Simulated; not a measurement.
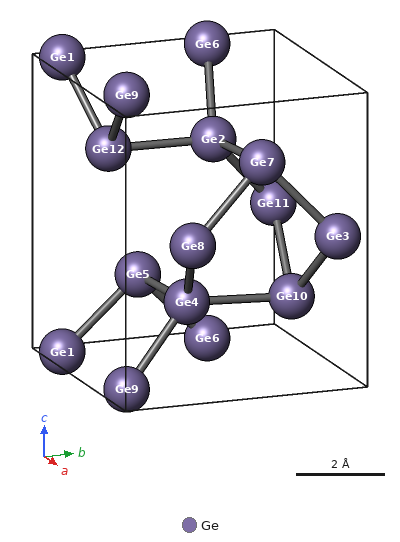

Fig. 1: The structure (ball-and-stick view of the cell of the calculation, seen slightly off an axis; atoms are numbered from 1 in the order of the input). An atom can appear more than once, as a periodic image. Near neighbours in the periodic cell (some may lie outside the picture): Ge has 4 Ge at 2.48 to 2.51 Å.

Band-structure calculation, with input and output: Ge (part 1 of 2)

- system: Ge (P4₃2₁2, 12 atoms in the cell)
- method: DFT PBEsol, spin-orbit coupling, plane waves, PAW

The structure derives from an entry of the Crystallography Open Database. Figures and captions count atoms from 1; the log counts them from 0 in places.

## Input
```yaml
crystal:
  lattice:
    - [5.9247117677, 0.0, 0.0]
    - [0.0, 5.9247117677, 0.0]
    - [0.0, 0.0, 6.9711569615]
  atoms:
    - { symbol: Ge, position: [0.0886848383, 0.0886848383, 0.0] }
    - { symbol: Ge, position: [0.4113151617, 0.5886848383, 0.75] }
    - { symbol: Ge, position: [0.9113151617, 0.9113151617, 0.5] }
    - { symbol: Ge, position: [0.5886848383, 0.4113151617, 0.25] }
    - { symbol: Ge, position: [0.1716473526, 0.3694250636, 0.2567869302] }
    - { symbol: Ge, position: [0.1305749364, 0.6716473526, 0.0067869302] }
    - { symbol: Ge, position: [0.8283526474, 0.6305749364, 0.7567869302] }
    - { symbol: Ge, position: [0.8694250636, 0.3283526474, 0.5067869302] }
    - { symbol: Ge, position: [0.6716473526, 0.1305749364, -0.0067869302] }
    - { symbol: Ge, position: [0.6305749364, 0.8283526474, 0.2432130698] }
    - { symbol: Ge, position: [0.3283526474, 0.8694250636, 0.4932130698] }
    - { symbol: Ge, position: [0.3694250636, 0.1716473526, 0.7432130698] }
basis:
  ecutwfc: 420
kpoints:
  mp_grid: { grid: [6, 6, 6] }
  band_path:
    path:
      - [[0.0, 0.0, 0.0], [0.0, 0.5, 0.0], [0.5, 0.5, 0.0], [0.0, 0.0, 0.0], [0.0, 0.0, 0.5], [0.0, 0.5, 0.5], [0.5, 0.5, 0.5], [0.0, 0.0, 0.5]]
      - [[0.0, 0.5, 0.0], [0.0, 0.5, 0.5]]
      - [[0.5, 0.5, 0.0], [0.5, 0.5, 0.5]]
    npoints: 10
hamiltonian:
  xc: pbesol
scf:
  occupations: { method: gaussian, width: 0.02 }
output:
  forces: true
  stress: true
  eigenvalues: true
  populations: true
  dos: { projected: true, de: 0.02 }
  bader: false
magnetization:
  noncollinear: true
  spin_orbit: true
```

Run as:
```bash
dft run input.yaml --threads 8 --pin off --max-ram 22528MiB --backend cpu --events-out ev --progress --plain --runs-dir out
```

## What the program printed
```
Engine: dft, x86_64-unknown-linux-gnu
Pseudopotentials: kind: paw_fr
Pseudopotential: Ge, paw_fr, valence charge 14, recommended cutoff 420 eV (normal), Ge.paw#standard-fr
Functional definition: PBEsol
  exchange = pbesol_x
  correlation = pbesol_c
non-collinear run that drives no moment, with spin-orbit: no starting moment large enough to seed its density (crystal.atoms[].spin), no starting occupations that ask for one, no magnetisation constraint and no magnetic field, so the semilocal B_xc is pinned to zero
Crystal: 12 atoms, lattice volume = 244.703 Å³
Basis set: ecut = 420 eV, 4751 PW (Γ), exchange–correlation on 80×80×96 points (8 copies of the dense FFT grid, shifted against one another)
Bands: 202, of which v1, the nominal top of the filled ones, is band 168 counted from 1 (167 counted from 0)
Symmetry: 8 space group operations + 8 with time reversal
Magnetic group: BNS 96.144 (UNI 804), of the structure as read, at distance tolerance 6.3e-5 Å
k-points: 40 of 216 (time reversal used)
Projection manifold: j_resolved (fully-relativistic pseudo-atomic orbitals)
Non-local potential: Ge, projectors of the file, l = 0: 2, l = 1: 4, l = 2: 6, l = 3: 2
PAW form: soft (Blöchl's): semilocal exchange-correlation on the pseudo side does not see the compensation charge
PAW frozen core: Ge, regenerated for the run's functional, and the local potential with it (the file was generated under x = pbe(κ = 0.804, μ = 0.2195149727645171), c = pbe(β = 0.06672455060314922))
PAW one-centre angular grid: Ge, 590 points (default); XC on 64 Gauss nodes
Initial density: superposition of atomic densities (chi_scale 0.1, normalization cell)
Initial wavefunctions: pseudopotential atomic-orbital guess
Functional: x = pbesol(κ = 0.804, μ = 0.12345679012345678), c = pbesol(β = 0.046)
SCF iter   1: F=—  HF=-51042.092887 eV  |F-HF|=—  |Δ(HF+E_count)|=         —  Δρ=3.14e-2  dr2=1.85e0  dr2_m=0.00e0 (ungated)  ethr=3.10e-3  |M|=0.00e0 ∫|m|=0.00e0 μB  |m|>n=0.0e0 m-floor=0.0e0 τ_xc=0.0e0  β_m=0.30  ⟨swp⟩=5.8  Hψ=34572  notcnv=0  defer=76
preconditioner: auto → Resta (q_TF=auto, 2.563 Å⁻¹)  ε∞=2.9  [insulator: Δε(μ)=0.442 eV  Ē_g=22.109 eV  σ=0.020 eV  W_gap=1.00  n_scr=80 (ndim 8)  ℏωp=30.8 eV  f_vac=0.000  D(μ)=0.00/eV (n_scr^D=0)  ε∞_Penn≈2.9]
spin=Noncollinear: Resta preconditioning applied to the charge; magnetization (m_x, m_y, m_z) channels mix plain (no charge-response kernel on spin).
SCF iter   2: F=—  HF=-51041.942143 eV  |F-HF|=—  |Δ(HF+E_count)|=   1.51e-1  Δρ=2.35e-2  dr2=1.02e0  dr2_m=0.00e0 (ungated)  ethr=1.10e-3  |M|=0.00e0 ∫|m|=0.00e0 μB  |m|>n=0.0e0 m-floor=0.0e0 τ_xc=0.0e0  β_m=0.65  ⟨swp⟩=1.0  Hψ=9320  notcnv=0  defer=495
SCF iter   3: F=—  HF=-51041.783824 eV  |F-HF|=—  |Δ(HF+E_count)|=   1.58e-1  Δρ=2.02e-3  dr2=8.92e-3  dr2_m=0.00e0 (ungated)  ethr=6.05e-4  |M|=0.00e0 ∫|m|=0.00e0 μB  |m|>n=0.0e0 m-floor=0.0e0 τ_xc=0.0e0  β_m=0.62  ⟨swp⟩=2.0  Hψ=8725  notcnv=0  defer=1102
SCF iter   4: F=—  HF=-51041.779975 eV  |F-HF|=—  |Δ(HF+E_count)|=   3.85e-3  Δρ=7.34e-4  dr2=1.29e-3  dr2_m=0.00e0 (ungated)  ethr=5.31e-6  |M|=0.00e0 ∫|m|=0.00e0 μB  |m|>n=0.0e0 m-floor=0.0e0 τ_xc=0.0e0  β_m=0.73  ⟨swp⟩=2.0  Hψ=13944  notcnv=0  defer=1108
SCF iter   5: F=—  HF=-51041.780228 eV  |F-HF|=—  |Δ(HF+E_count)|=   2.53e-4  Δρ=1.91e-4  dr2=7.19e-5  dr2_m=0.00e0 (ungated)  ethr=7.68e-7  |M|=0.00e0 ∫|m|=0.00e0 μB  |m|>n=0.0e0 m-floor=0.0e0 τ_xc=0.0e0  β_m=0.84  ⟨swp⟩=3.0  Hψ=13692  notcnv=0  defer=1108
SCF iter   6: F=—  HF=-51041.780267 eV  |F-HF|=—  |Δ(HF+E_count)|=   3.93e-5  Δρ=5.47e-5  dr2=7.25e-6  dr2_m=0.00e0 (ungated)  ethr=4.28e-8  |M|=0.00e0 ∫|m|=0.00e0 μB  |m|>n=0.0e0 m-floor=0.0e0 τ_xc=0.0e0  β_m=0.73  ⟨swp⟩=2.0  Hψ=14144  notcnv=0  defer=1108
SCF iter   7: F=—  HF=-51041.780262 eV  |F-HF|=—  |Δ(HF+E_count)|=   4.69e-6  Δρ=1.62e-5  dr2=5.01e-7  dr2_m=0.00e0 (ungated)  ethr=4.32e-9  |M|=0.00e0 ∫|m|=0.00e0 μB  |m|>n=0.0e0 m-floor=0.0e0 τ_xc=0.0e0  β_m=0.75  ⟨swp⟩=2.0  Hψ=13718  notcnv=0  defer=1108
SCF iter   8: F=-51041.780262 eV  HF=-51041.780262 eV  |F-HF|=1.22e-8  |Δ(HF+E_count)|=   5.39e-8  Δρ=3.85e-6  dr2=2.53e-8  dr2_m=0.00e0 (ungated)  ethr=5.95e-11  |M|=0.00e0 ∫|m|=0.00e0 μB  |m|>n=0.0e0 m-floor=0.0e0 τ_xc=0.0e0  ⟨swp⟩=9.4  Hψ=35357  notcnv=0
SCF 1 converged in 8 iterations: F = -51041.780262 eV  dr2 = 2.53e-8
  greatest PAW one-centre occupation: 0.998 electrons in one spin orbital (limit 2), on the Ge atom at site 8 (counted from 0), in its partial waves of l = 2
```

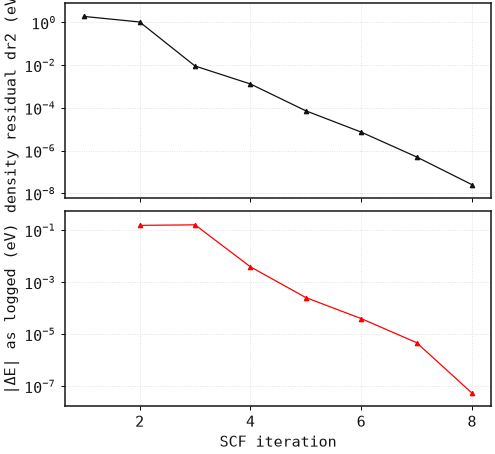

Fig. 2: Convergence of the self-consistent field: density residual dr2 and size of the energy change against the SCF iteration. The residual falls at every step.

```
NSCF: frozen V_eff on 93 k-points
SCF converged after 8 iterations
Magnetization: |M| = 0.0000 μB,  M = (+0.0000, +0.0000, +0.0000) μB
Absolute magnetization: 0.0000 μB (∫|m|)
  site 0: m = (+0.0000, +0.0000, +0.0000) μB, |m| = 0.0000 μB  (R = 1.02 Å)
  site 1: m = (+0.0000, +0.0000, +0.0000) μB, |m| = 0.0000 μB  (R = 1.02 Å)
  site 2: m = (+0.0000, +0.0000, +0.0000) μB, |m| = 0.0000 μB  (R = 1.02 Å)
  site 3: m = (+0.0000, +0.0000, +0.0000) μB, |m| = 0.0000 μB  (R = 1.02 Å)
  site 4: m = (+0.0000, +0.0000, +0.0000) μB, |m| = 0.0000 μB  (R = 1.02 Å)
  site 5: m = (+0.0000, +0.0000, +0.0000) μB, |m| = 0.0000 μB  (R = 1.02 Å)
  site 6: m = (+0.0000, +0.0000, +0.0000) μB, |m| = 0.0000 μB  (R = 1.02 Å)
  site 7: m = (+0.0000, +0.0000, +0.0000) μB, |m| = 0.0000 μB  (R = 1.02 Å)
  site 8: m = (+0.0000, +0.0000, +0.0000) μB, |m| = 0.0000 μB  (R = 1.02 Å)
  site 9: m = (+0.0000, +0.0000, +0.0000) μB, |m| = 0.0000 μB  (R = 1.02 Å)
  site 10: m = (+0.0000, +0.0000, +0.0000) μB, |m| = 0.0000 μB  (R = 1.02 Å)
  site 11: m = (+0.0000, +0.0000, +0.0000) μB, |m| = 0.0000 μB  (R = 1.02 Å)
Free energy (F): -51041.780262 eV
Harris-Foulkes:  -51041.780262 eV  (|F-HF|=1.22e-8)
Internal energy: -51041.780262 eV  (E = F + TS)
E sigma→0 (E₀):  -51041.780262 eV
Fermi energy:    9.451112 eV
--- Per-component energies (eV) ---
  E_band       = -1591.722079
  E_kinetic    = 1336.746203
  E_local      = -27722.072564  (includes V_loc(G=0)·N_el)
  E_nonlocal   = 5035.564566
  E_hartree    = 12140.620348
  E_xc         = -900.806397
  E_vxc        = -778.036426  (∫ρ·V_xc dr)
  E_paw        = -23744.201259  (= ΣΔE_a)
  E_vpaw       = -3745.175727  (= ΣTr[D̂ρ^β])
  E_aug_tail   = 0.003754  (compensation charges beyond the density's cutoff)
  E_ewald      = -17198.688601
  E_core_change = 11.053687  (= ΣΔE_core)
  E_smearing   = -0.000000  (= −TS)
  E_closure    = -0.000000  (closes the sum)
  Σ components = -51041.780262   (vs F -51041.780262, Δ=0.00e0)
--- Forces (eV/Å), atoms counted from 1 ---
  atom   1  Ge    -0.00195563    -0.00195563     0.00000000
  atom   2  Ge     0.00195563    -0.00195563     0.00000000
  atom   3  Ge     0.00195563     0.00195563    -0.00000000
  atom   4  Ge    -0.00195563     0.00195563     0.00000000
  atom   5  Ge     0.00448110     0.00420229     0.00231711
  atom   6  Ge    -0.00420229     0.00448110     0.00231711
  atom   7  Ge    -0.00448110    -0.00420229     0.00231711
  atom   8  Ge     0.00420229    -0.00448110     0.00231711
  atom   9  Ge     0.00448110    -0.00420229    -0.00231711
  atom  10  Ge    -0.00420229    -0.00448110    -0.00231711
  atom  11  Ge    -0.00448110     0.00420229    -0.00231711
  atom  12  Ge     0.00420229     0.00448110    -0.00231711
  max |Σ_I F_I| component: 7.20e-17 eV/Å
--- Stress (GPa, compression-positive) ---
        0.009087       0.000000       0.000000
        0.000000       0.009087       0.000000
        0.000000       0.000000      -0.021446
  P = ⅓ Tr σ = -0.0011 GPa (-0.011 kbar)
--- Band table (eV; the first three rows and the last of 40) ---
  k-point 0: bands = ["-15.3440", "-15.3440", "-15.3357", "-15.3357", "-15.3339", "-15.3339", "-15.3329", "-15.3329", "-15.3267", "-15.3267", "-15.3265", "-15.3265", "-15.3188", "-15.3188", "-15.3158", "-15.3158", "-15.3150", "-15.3150", "-15.3096", "-15.3096", "-15.3069", "-15.3069", "-15.3027", "-15.3027", "-15.2963", "-15.2963", "-15.2914", "-15.2914", "-15.2883", "-15.2883", "-15.2827", "-15.2827", "-15.2678", "-15.2678", "-15.2663", "-15.2663", "-15.2649", "-15.2649", "-15.2629", "-15.2629",
      "-15.2551", "-15.2551", "-15.2544", "-15.2544", "-15.2488", "-15.2488", "-15.2484", "-15.2484", "-14.7961", "-14.7961", "-14.7822", "-14.7822", "-14.7768", "-14.7768", "-14.7679", "-14.7679", "-14.7640", "-14.7640", "-14.7553", "-14.7553", "-14.7522", "-14.7522", "-14.7513", "-14.7513", "-14.7390", "-14.7390", "-14.7377", "-14.7377", "-14.7315", "-14.7315", "-14.7238", "-14.7238", "-14.7229", "-14.7229", "-14.7220", "-14.7220", "-14.7129", "-14.7129", "-14.7102", "-14.7102",
      "-14.7006", "-14.7006", "-14.6925", "-14.6925", "-14.6902", "-14.6902", "-14.6766", "-14.6766", "-14.6737", "-14.6737", "-14.6714", "-14.6714", "-14.6626", "-14.6626", "-14.6476", "-14.6476", "-14.6376", "-14.6376", "-14.6347", "-14.6347", "-14.6281", "-14.6281", "-14.6108", "-14.6108", "-14.6105", "-14.6105", "-14.6031", "-14.6031", "-14.6014", "-14.6014", "-14.5979", "-14.5979", "-14.5906", "-14.5906", "-14.5900", "-14.5900", "-14.5706", "-14.5706", "-14.5682", "-14.5682",
      "-3.3505", "-3.3505", "-0.8615", "-0.8615", "-0.8615", "-0.8615", "0.0130", "0.0130", "0.5540", "0.5540", "0.5595", "0.5595", "0.6451", "0.6451", "2.8794", "2.8794", "3.3569", "3.3569", "3.3792", "3.3792", "3.4964", "3.4964", "3.9098", "3.9098", "5.2585", "5.2585", "5.5262", "5.5262", "5.5311", "5.5311", "5.7903", "5.7903", "6.0569", "6.0569", "6.3170", "6.3170", "6.3507", "6.3507", "7.4643", "7.4643",
      "8.1561", "8.1561", "8.1931", "8.1931", "8.2271", "8.2271", "8.9852", "8.9852", "10.6101", "10.6101", "10.8517", "10.8517", "10.8666", "10.8666", "11.7035", "11.7035", "12.4711", "12.4711", "12.8326", "12.8326", "12.9564", "12.9564", "13.4663", "13.4663", "13.4894", "13.4894", "13.5259", "13.5259", "13.9965", "13.9965", "14.0791", "14.0791", "15.2324", "15.2324", "15.2655", "15.2655", "15.6417", "15.6417", "15.7874", "15.7874",
      "15.8359", "15.8359"]
```

Time and hardware: the PBEsol single point with spin-orbit coupling behind this (12 atoms in its input) took 7.3 min (wall time) on 8 threads of Intel Xeon at 2.5 GHz (Skylake/Cascade Lake), with a peak memory of 9 GiB. The host was shared with other jobs. The program was a development build.
